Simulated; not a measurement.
The structure in question:

```
Mo N
1.0
     2.87411    0.00000    0.00000
    -1.43705    2.48905    0.00000
     0.00000    0.00000   14.47538
Mo N
6 3
Cartesian
  1.4371 0.8297 8.2193
  0.0000 1.6594 13.1445
  0.0000 0.0000 3.5942
  1.4371 0.8297 1.3309
  0.0000 1.6594 6.2561
  0.0000 0.0000 10.8812
  1.4371 0.8297 4.9251
  0.0000 1.6594 9.5503
  0.0000 0.0000 0.0000
```

Q: What crystal do these data define?

A: Formula: Mo2N. Space group P-3m1 (No. 164), lattice primitive hexagonal. The cell holds 9 atoms (6 Mo, 3 N), Z = 3.

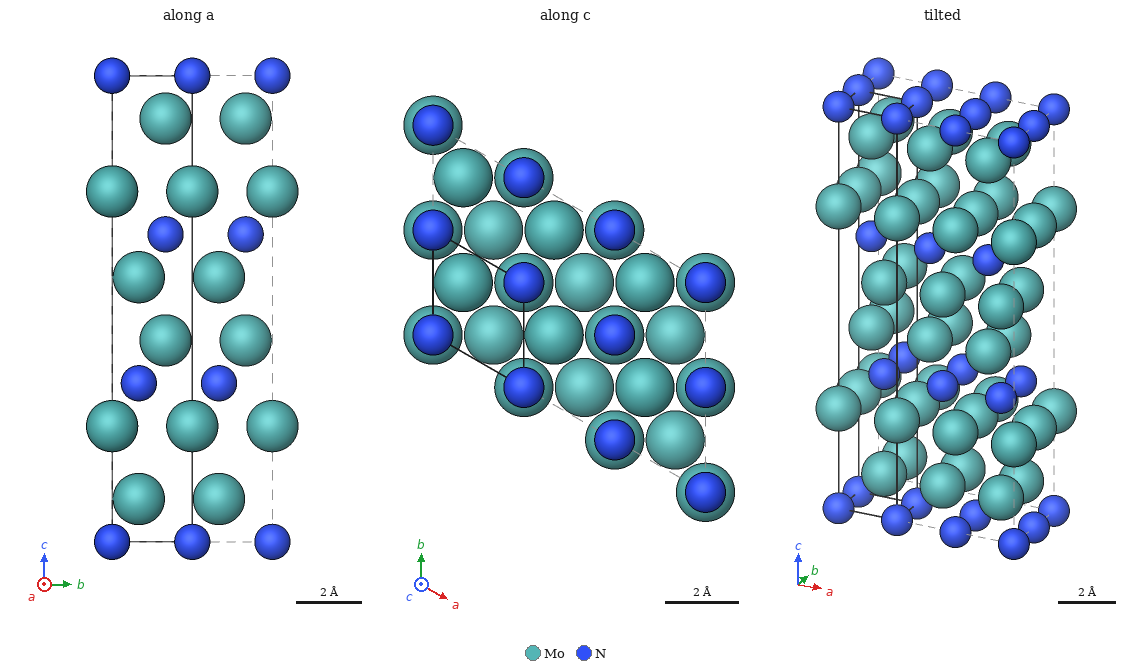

Structure drawing (spheres-only), viewed along the a axis, along the c axis and slightly off an axis. Shown are 3×2×1 repeats of the conventional unit cell, one of them outlined in solid lines.

The structure comes from a structure listed in the Materials Project. The crystal was then opened or pressed together across a cut. It was the input of a calculation with the program.

At this level of theory the run's own cell isn't at rest (compressed, at 8 GPa and forces up to 3.2 eV/Å), so its distances can differ from those at equilibrium, the more so the softer the solid.

The PBEsol single point behind this (9 atoms in its input) took 12 s (wall time) on 2 threads of Intel Xeon 6975P-C (Granite Rapids), with a peak memory of 0.89 GiB. Command: `dft run input.yaml --threads 2 --pin off --max-ram 5120MiB --backend cpu --events-out ev --progress --plain --runs-dir out`. The host was shared, and the program was a development build.
